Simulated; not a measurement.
Run report: MoTe2, geometry relaxation (part 2 of 2)

MoTe2 (slab, 3 atoms in the cell); DFT PBE+D3(BJ), scalar-relativistic, plane waves, PAW, no spin polarisation; cutoff 420 eV, 12×12×1 k-mesh, Gaussian smearing of 0.02 eV. The structure derives from an entry of the Crystallography Open Database. It belongs to a series of runs on one base structure; here: biaxial strain +0.070, atoms relaxed.

Geometry of the input (Å; fractional positions):
```
3.7492  0.0000  0.0000
-1.8746  3.2469  0.0000
0.0000  0.0000  33.2702
Te 0.3333  0.6667  0.4454
Mo 0.6667  0.3333  0.5000
Te 0.3333  0.6667  0.5546
```

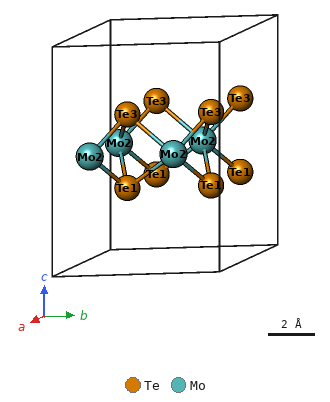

*The geometry at step 2 of the log (ball-and-stick view of the 2 × 2 repeat of the cell, with the vacuum cut short, seen slightly off an axis; atoms are numbered from 1 in the order of the input).*

The program's output, continued
```
relax step   3: F+E_penalty+E_count = -18917.60618703 eV  Δ(F+E_penalty+E_count) = +6.223e-2 eV  max|allowed force component| = 9.728e-2 eV/Å  Δτ_max = 0.0523 Å  (8 SCF iters, rejected (line search))
SCF iter   1: F=—  HF=-18917.650496 eV  |F-HF|=—  |Δ(HF+E_count)|=         —  Δρ=8.33e-4  dr2=4.52e-3  ethr=9.42e-5  ⟨swp⟩=4.5  Hψ=1258  notcnv=0  defer=19
preconditioner: auto → Resta (q_TF=auto, 1.899 Å⁻¹)  ε∞=2.4  [insulator: Δε(μ)=0.774 eV  Ē_g=6.696 eV  σ=0.020 eV  W_gap=1.00  n_scr=20 (ndim 8)  ℏωp=7.8 eV  f_vac=0.766  D(μ)=0.00/eV (n_scr^D=0)  ε∞_Penn≈2.4  vacuum switching on, ρ_ref=3.3e-3 e/Å³]
SCF iter   2: F=—  HF=-18917.650987 eV  |F-HF|=—  |Δ(HF+E_count)|=   4.91e-4  Δρ=9.28e-4  dr2=1.07e-2  ethr=9.83e-6  ⟨swp⟩=3.4  Hψ=1082  notcnv=0  defer=19  recentre
SCF iter   3: F=—  HF=-18917.649952 eV  |F-HF|=—  |Δ(HF+E_count)|=   1.04e-3  Δρ=4.19e-4  dr2=8.64e-4  ethr=9.83e-6  ⟨swp⟩=2.8  Hψ=776  notcnv=0  defer=19
SCF iter   4: F=—  HF=-18917.649854 eV  |F-HF|=—  |Δ(HF+E_count)|=   9.82e-5  Δρ=7.21e-5  dr2=1.17e-5  ethr=1.88e-6  ⟨swp⟩=3.1  Hψ=781  notcnv=0  defer=19
SCF iter   5: F=—  HF=-18917.649845 eV  |F-HF|=—  |Δ(HF+E_count)|=   8.93e-6  Δρ=1.75e-5  dr2=1.47e-6  ethr=2.53e-8  ⟨swp⟩=3.8  Hψ=1168  notcnv=0  defer=19
SCF iter   6: F=—  HF=-18917.649845 eV  |F-HF|=—  |Δ(HF+E_count)|=   1.90e-7  Δρ=5.33e-6  dr2=2.68e-7  ethr=3.19e-9  ⟨swp⟩=3.7  Hψ=1003  notcnv=0  defer=19
SCF iter   7: F=-18917.649845 eV  HF=-18917.649845 eV  |F-HF|=1.05e-8  |Δ(HF+E_count)|=   1.24e-8  Δρ=1.00e-6  dr2=7.92e-9  ethr=2.17e-10  ⟨swp⟩=23.7  Hψ=4950  notcnv=0
WARN: dispersion: an atom stands within reach of a switch of its C6 between two reference coordination numbers of its element: through that C6 alone, e_disp changes by 0.025 eV or more while the distances to its neighbours run over a stretch of 0.05 Å that contains this geometry (sites counted from 0 in the run's list of atoms or, in a supercell that it derives, in that cell's: here a list of 3) — site 1 (Mo): coordination number 6.495 (about 6.25 to 6.74 with every neighbour 0.05 Å farther or nearer), switch near 6.499 between the references 1.942 (weight 0.56) and 11.056 (weight 0.44), e_disp changing by some 0.15 eV. This is how the published method behaves, and the energy and the forces stay consistent. Where you compare this geometry's total energy with another's, compare their components.e_disp too, and, where the geometries are yours to choose, keep both on one side of the switch, which a site's coordination number tells: a relaxation that ends in reach of it can search the other side under relax.adjacent_minimum: search, except where no move that the cell, the constraints and the symmetry allow carries the atom there
SCF 4 converged in 7 iterations: F = -18917.649845 eV  dr2 = 7.92e-9
relax step   4: F+E_penalty+E_count = -18917.64984507 eV  Δ(F+E_penalty+E_count) = +1.857e-2 eV  max|allowed force component| = 1.350e0 eV/Å  Δτ_max = 0.0255 Å  (7 SCF iters, rejected (line search))
SCF iter   1: F=—  HF=-18917.674849 eV  |F-HF|=—  |Δ(HF+E_count)|=         —  Δρ=5.37e-4  dr2=1.93e-3  ethr=4.16e-5  ⟨swp⟩=3.9  Hψ=1153  notcnv=0  defer=19
preconditioner: auto → Resta (q_TF=auto, 1.899 Å⁻¹)  ε∞=2.4  [insulator: Δε(μ)=0.785 eV  Ē_g=6.650 eV  σ=0.020 eV  W_gap=1.00  n_scr=20 (ndim 8)  ℏωp=7.8 eV  f_vac=0.765  D(μ)=0.00/eV (n_scr^D=0)  ε∞_Penn≈2.4  vacuum switching on, ρ_ref=3.2e-3 e/Å³]
SCF iter   2: F=—  HF=-18917.675081 eV  |F-HF|=—  |Δ(HF+E_count)|=   2.31e-4  Δρ=6.17e-4  dr2=4.76e-3  ethr=4.19e-6  ⟨swp⟩=3.3  Hψ=1059  notcnv=0  defer=19  recentre
SCF iter   3: F=—  HF=-18917.674630 eV  |F-HF|=—  |Δ(HF+E_count)|=   4.50e-4  Δρ=2.75e-4  dr2=3.87e-4  ethr=4.19e-6  ⟨swp⟩=2.7  Hψ=767  notcnv=0  defer=19
SCF iter   4: F=—  HF=-18917.674588 eV  |F-HF|=—  |Δ(HF+E_count)|=   4.20e-5  Δρ=4.93e-5  dr2=7.86e-6  ethr=8.42e-7  ⟨swp⟩=2.9  Hψ=761  notcnv=0  defer=19
SCF iter   5: F=—  HF=-18917.674560 eV  |F-HF|=—  |Δ(HF+E_count)|=   2.86e-5  Δρ=1.34e-5  dr2=1.38e-6  ethr=1.71e-8  ⟨swp⟩=3.9  Hψ=1093  notcnv=0  defer=19
SCF iter   6: F=-18917.674560 eV  HF=-18917.674560 eV  |F-HF|=8.59e-9  |Δ(HF+E_count)|=   2.82e-8  Δρ=2.99e-6  dr2=6.27e-8  ethr=2.17e-10  ⟨swp⟩=22.8  Hψ=5691  notcnv=0
WARN: dispersion: an atom stands within reach of a switch of its C6 between two reference coordination numbers of its element: through that C6 alone, e_disp changes by 0.025 eV or more while the distances to its neighbours run over a stretch of 0.05 Å that contains this geometry (sites counted from 0 in the run's list of atoms or, in a supercell that it derives, in that cell's: here a list of 3) — site 1 (Mo): coordination number 6.469 (about 6.21 to 6.72 with every neighbour 0.05 Å farther or nearer), switch near 6.499 between the references 1.942 (weight 0.90) and 11.056 (weight 0.10), e_disp changing by some 0.15 eV. This is how the published method behaves, and the energy and the forces stay consistent. Where you compare this geometry's total energy with another's, compare their components.e_disp too, and, where the geometries are yours to choose, keep both on one side of the switch, which a site's coordination number tells: a relaxation that ends in reach of it can search the other side under relax.adjacent_minimum: search, except where no move that the cell, the constraints and the symmetry allow carries the atom there
SCF 5 converged in 6 iterations: F = -18917.674560 eV  dr2 = 6.27e-8
relax step   5: F+E_penalty+E_count = -18917.67455970 eV  Δ(F+E_penalty+E_count) = -6.140e-3 eV  max|allowed force component| = 9.026e-2 eV/Å  Δτ_max = 0.0081 Å  (6 SCF iters, accepted)
SCF iter   1: F=—  HF=-18917.674543 eV  |F-HF|=—  |Δ(HF+E_count)|=         —  Δρ=7.02e-5  dr2=3.31e-5  ethr=6.94e-7  ⟨swp⟩=2.0  Hψ=1041  notcnv=0  defer=19
preconditioner: auto → Resta (q_TF=auto, 1.899 Å⁻¹)  ε∞=2.4  [insulator: Δε(μ)=0.777 eV  Ē_g=6.647 eV  σ=0.020 eV  W_gap=1.00  n_scr=20 (ndim 8)  ℏωp=7.8 eV  f_vac=0.765  D(μ)=0.00/eV (n_scr^D=0)  ε∞_Penn≈2.4  vacuum switching on, ρ_ref=3.2e-3 e/Å³]
SCF iter   2: F=—  HF=-18917.674535 eV  |F-HF|=—  |Δ(HF+E_count)|=   7.42e-6  Δρ=8.01e-5  dr2=8.00e-5  ethr=7.20e-8  ⟨swp⟩=3.3  Hψ=940  notcnv=0  defer=19
SCF iter   3: F=—  HF=-18917.674528 eV  |F-HF|=—  |Δ(HF+E_count)|=   7.96e-6  Δρ=2.55e-5  dr2=4.37e-6  ethr=7.20e-8  ⟨swp⟩=2.7  Hψ=677  notcnv=0  defer=19
SCF iter   4: F=-18917.674527 eV  HF=-18917.674527 eV  |F-HF|=2.33e-8  |Δ(HF+E_count)|=   4.54e-7  Δρ=6.28e-6  dr2=1.16e-7  ethr=1.11e-9  ⟨swp⟩=19.9  Hψ=5564  notcnv=0
WARN: dispersion: an atom stands within reach of a switch of its C6 between two reference coordination numbers of its element: through that C6 alone, e_disp changes by 0.025 eV or more while the distances to its neighbours run over a stretch of 0.05 Å that contains this geometry (sites counted from 0 in the run's list of atoms or, in a supercell that it derives, in that cell's: here a list of 3) — site 1 (Mo): coordination number 6.472 (about 6.22 to 6.73 with every neighbour 0.05 Å farther or nearer), switch near 6.499 between the references 1.942 (weight 0.87) and 11.056 (weight 0.13), e_disp changing by some 0.15 eV. This is how the published method behaves, and the energy and the forces stay consistent. Where you compare this geometry's total energy with another's, compare their components.e_disp too, and, where the geometries are yours to choose, keep both on one side of the switch, which a site's coordination number tells: a relaxation that ends in reach of it can search the other side under relax.adjacent_minimum: search, except where no move that the cell, the constraints and the symmetry allow carries the atom there
SCF 6 converged in 4 iterations: F = -18917.674527 eV  dr2 = 1.16e-7
relax step   6: F+E_penalty+E_count = -18917.67452703 eV  Δ(F+E_penalty+E_count) = +3.267e-5 eV  max|allowed force component| = 1.079e-1 eV/Å  Δτ_max = 0.0022 Å  (4 SCF iters, dr2 threshold 5.09e-7 eV, rejected (line search))
SCF iter   1: F=—  HF=-18917.674668 eV  |F-HF|=—  |Δ(HF+E_count)|=         —  Δρ=3.07e-5  dr2=7.02e-6  ethr=1.92e-7  ⟨swp⟩=2.0  Hψ=1023  notcnv=0  defer=19
preconditioner: auto → Resta (q_TF=auto, 1.899 Å⁻¹)  ε∞=2.4  [insulator: Δε(μ)=0.779 eV  Ē_g=6.645 eV  σ=0.020 eV  W_gap=1.00  n_scr=20 (ndim 8)  ℏωp=7.8 eV  f_vac=0.765  D(μ)=0.00/eV (n_scr^D=0)  ε∞_Penn≈2.4  vacuum switching on, ρ_ref=3.2e-3 e/Å³]
SCF iter   2: F=—  HF=-18917.674657 eV  |F-HF|=—  |Δ(HF+E_count)|=   1.14e-5  Δρ=3.75e-5  dr2=1.80e-5  ethr=1.53e-8  ⟨swp⟩=3.4  Hψ=960  notcnv=0  defer=19
SCF iter   3: F=—  HF=-18917.674655 eV  |F-HF|=—  |Δ(HF+E_count)|=   1.82e-6  Δρ=9.90e-6  dr2=6.62e-7  ethr=1.53e-8  ⟨swp⟩=2.6  Hψ=674  notcnv=0  defer=19
SCF iter   4: F=-18917.674655 eV  HF=-18917.674655 eV  |F-HF|=9.13e-10  |Δ(HF+E_count)|=   7.82e-8  Δρ=2.40e-6  dr2=1.64e-8  ethr=2.17e-10  ⟨swp⟩=18.5  Hψ=5406  notcnv=0
WARN: dispersion: an atom stands within reach of a switch of its C6 between two reference coordination numbers of its element: through that C6 alone, e_disp changes by 0.025 eV or more while the distances to its neighbours run over a stretch of 0.05 Å that contains this geometry (sites counted from 0 in the run's list of atoms or, in a supercell that it derives, in that cell's: here a list of 3) — site 1 (Mo): coordination number 6.470 (about 6.22 to 6.73 with every neighbour 0.05 Å farther or nearer), switch near 6.499 between the references 1.942 (weight 0.89) and 11.056 (weight 0.11), e_disp changing by some 0.15 eV. This is how the published method behaves, and the energy and the forces stay consistent. Where you compare this geometry's total energy with another's, compare their components.e_disp too, and, where the geometries are yours to choose, keep both on one side of the switch, which a site's coordination number tells: a relaxation that ends in reach of it can search the other side under relax.adjacent_minimum: search, except where no move that the cell, the constraints and the symmetry allow carries the atom there
SCF 7 converged in 4 iterations: F = -18917.674655 eV  dr2 = 1.64e-8
relax step   7: F+E_penalty+E_count = -18917.67465512 eV  Δ(F+E_penalty+E_count) = -9.542e-5 eV  max|allowed force component| = 3.095e-3 eV/Å  Δτ_max = 0.0011 Å  (4 SCF iters, accepted)
NSCF: frozen V_eff on 25 k-points
SCF converged after 4 iterations
Free energy (F): -18917.674655 eV
Harris-Foulkes:  -18917.674655 eV  (|F-HF|=9.13e-10)
Internal energy: -18917.674655 eV  (E = F + TS)
E sigma→0 (E₀):  -18917.674655 eV
Fermi energy:    -4.609297 eV
--- Per-component energies (eV) ---
  E_band       = -1360.369292
  E_kinetic    = 796.538397
  E_local      = -105495.439283  (includes V_loc(G=0)·N_el)
  E_nonlocal   = -476.736036
  E_hartree    = 52576.708582
  E_xc         = -429.123940
  E_vxc        = -433.311272  (∫ρ·V_xc dr)
  E_paw        = -12526.594911  (= ΣΔE_a)
  E_vpaw       = -904.828636  (= ΣTr[D̂ρ^β])
  E_aug_tail   = -0.000329  (compensation charges beyond the density's cutoff)
  E_ewald      = 46638.158598
  E_disp       = -1.185733  (pairwise vdW)
  E_smearing   = -0.000000  (= −TS)
  E_closure    = -0.000000  (closes the sum)
  Σ components = -18917.674655   (vs F -18917.674655, Δ=0.00e0)
--- Forces (eV/Å), atoms counted from 1 ---
  atom   1  Te    -0.00000000     0.00000000    -0.00309533
  atom   2  Mo     0.00000000    -0.00000000     0.00000000
  atom   3  Te    -0.00000000     0.00000000     0.00309533
  max |Σ_I F_I| component: 2.31e-18 eV/Å
--- 2D stress c σ (N/m, compression-positive) ---
        3.505860       0.000000       0.000000
        0.000000       3.505860       0.000000
        0.000000       0.000000       0.000000
  P = ½ c Tr σ = 3.5059 N/m
--- Band table (eV; the first three rows and the last of 19) ---
  k-point 0: bands = ["-65.8210", "-41.3971", "-41.3971", "-41.3898", "-41.3898", "-41.3406", "-41.3406", "-41.3322", "-41.3322", "-41.3183", "-41.3103", "-39.8659", "-39.8536", "-39.8536", "-16.8961", "-16.0262", "-9.3754", "-6.6405", "-6.6405", "-6.2278", "-5.9329", "-5.9329", "-5.0994", "-2.4726", "-2.4726", "-2.2515", "-2.2515", "-0.8103"]
  k-point 1: bands = ["-65.8207", "-41.3966", "-41.3963", "-41.3903", "-41.3892", "-41.3409", "-41.3406", "-41.3332", "-41.3323", "-41.3181", "-41.3100", "-39.8636", "-39.8583", "-39.8544", "-16.8227", "-15.9761", "-9.2896", "-6.8307", "-6.5807", "-6.5073", "-6.0397", "-5.7415", "-5.1331", "-2.7723", "-2.6428", "-2.4068", "-2.3907", "-0.6052"]
  k-point 2: bands = ["-65.8201", "-41.3952", "-41.3940", "-41.3919", "-41.3874", "-41.3419", "-41.3406", "-41.3357", "-41.3325", "-41.3174", "-41.3090", "-39.8711", "-39.8575", "-39.8567", "-16.6114", "-15.8325", "-9.0513", "-7.3396", "-6.9513", "-6.4112", "-6.3023", "-5.6911", "-5.2712", "-3.2206", "-3.1346", "-2.7788", "-2.2034", "-0.2760"]
  k-point 18: bands = ["-65.8171", "-41.3963", "-41.3867", "-41.3843", "-41.3840", "-41.3516", "-41.3439", "-41.3357", "-41.3347", "-41.3149", "-41.3046", "-39.9126", "-39.8870", "-39.8283", "-15.2766", "-14.9434", "-8.8411", "-8.8020", "-8.2548", "-7.7652", "-7.4725", "-6.4578", "-4.9988", "-4.2198", "-3.0172", "-2.9107", "-1.6149", "-0.1176"]
--- Relaxed structure (7 steps of the walk, 3 accepted, 0 SCFs on fresh bases) ---
  F+E_penalty+E_count = -18917.67465512 eV   max|allowed force component| = 3.095e-3 eV/Å
  cell:  # Å, volume = 405.0001 Å³
    - [3.749164647173602, 0.0, 0.0]
    - [-1.874582323586801, 3.2468718274228614, 0.0]
    - [0.0, 0.0, 33.2702079551]
  atoms:
    - { symbol: Te, position: [0.3333333333333333, 0.6666666666666666, 0.44566251471430857] }
    - { symbol: Mo, position: [0.6666666666666666, 0.3333333333333333, 0.5] }
    - { symbol: Te, position: [0.3333333333333333, 0.6666666666666666, 0.5543374852856916] }
```

Trajectory as extended XYZ (Å, eV, eV/Å), 7 frames, from step=1 to step=7
```
3
Lattice="3.7492 0.0000 0.0000 -1.8746 3.2469 0.0000 0.0000 0.0000 33.2702" Properties=species:S:1:pos:R:3:forces:R:3 step=1 energy=-18917.66842
Te    0.0000    2.1646   14.8181    0.0000   0.0000   0.6268
Mo    1.8746    1.0823   16.6351    0.0000   0.0000   0.0000
Te    0.0000    2.1646   18.4521    0.0000   0.0000  -0.6268
3
Lattice="3.7492 0.0000 0.0000 -1.8746 3.2469 0.0000 0.0000 0.0000 33.2702" Properties=species:S:1:pos:R:3:forces:R:3 step=2 energy=-18917.49174 accepted=F
Te    0.0000    2.1646   14.9913    0.0000   0.0000  -1.3552
Mo    1.8746    1.0823   16.6351    0.0000   0.0000   0.0000
Te    0.0000    2.1646   18.2789    0.0000   0.0000   1.3552
3
Lattice="3.7492 0.0000 0.0000 -1.8746 3.2469 0.0000 0.0000 0.0000 33.2702" Properties=species:S:1:pos:R:3:forces:R:3 step=3 energy=-18917.60619 accepted=F
Te    0.0000    2.1646   14.8705    0.0000   0.0000  -0.0973
Mo    1.8746    1.0823   16.6351    0.0000   0.0000   0.0000
Te    0.0000    2.1646   18.3997    0.0000   0.0000   0.0973
3
Lattice="3.7492 0.0000 0.0000 -1.8746 3.2469 0.0000 0.0000 0.0000 33.2702" Properties=species:S:1:pos:R:3:forces:R:3 step=4 energy=-18917.64984 accepted=F
Te    0.0000    2.1646   14.8437    0.0000   0.0000  -1.3496
Mo    1.8746    1.0823   16.6351    0.0000   0.0000   0.0000
Te    0.0000    2.1646   18.4265    0.0000   0.0000   1.3496
3
Lattice="3.7492 0.0000 0.0000 -1.8746 3.2469 0.0000 0.0000 0.0000 33.2702" Properties=species:S:1:pos:R:3:forces:R:3 step=5 energy=-18917.67456
Te    0.0000    2.1646   14.8262    0.0000   0.0000   0.0903
Mo    1.8746    1.0823   16.6351    0.0000   0.0000   0.0000
Te    0.0000    2.1646   18.4440    0.0000   0.0000  -0.0903
3
Lattice="3.7492 0.0000 0.0000 -1.8746 3.2469 0.0000 0.0000 0.0000 33.2702" Properties=species:S:1:pos:R:3:forces:R:3 step=6 energy=-18917.67453 accepted=F
Te    0.0000    2.1646   14.8284    0.0000   0.0000  -0.1079
Mo    1.8746    1.0823   16.6351    0.0000   0.0000   0.0000
Te    0.0000    2.1646   18.4418    0.0000   0.0000   0.1079
3
Lattice="3.7492 0.0000 0.0000 -1.8746 3.2469 0.0000 0.0000 0.0000 33.2702" Properties=species:S:1:pos:R:3:forces:R:3 step=7 energy=-18917.67465
Te    0.0000    2.1646   14.8273    0.0000   0.0000  -0.0031
Mo    1.8746    1.0823   16.6351    0.0000   0.0000   0.0000
Te    0.0000    2.1646   18.4429    0.0000   0.0000   0.0031
```

Summary

| quantity | value |
| --- | --- |
| outcome | converged |
| electrons treated | 46 |
| free energy | −18917.6747 eV |
| vacuum level above the Fermi level, top face | 4.61 eV |
| vacuum level above the Fermi level, bottom face | 4.61 eV |
| Fermi energy | −4.609 eV |
| gap on the k-point mesh | 0.78 eV |
| gap on the band path | 0.78 eV |
| final volume | 405.00 Å³ |
| vacuum level above the Fermi level (upper face) | 4.61 eV |
| largest force (length of the vector) at the end | 0.003 eV/Å |
| hardware | 2 threads of Intel Xeon @ 2.50GHz (Skylake/Cascade Lake), 32 GiB of memory available, shared host |
| wall time | 2 min (CPU time 3.9 min) |
| peak memory | 0.74 GiB |

Notes on the run: the SCF threshold is looser than advised for the printed stress. Spin-orbit coupling is left out, which matters for Te.
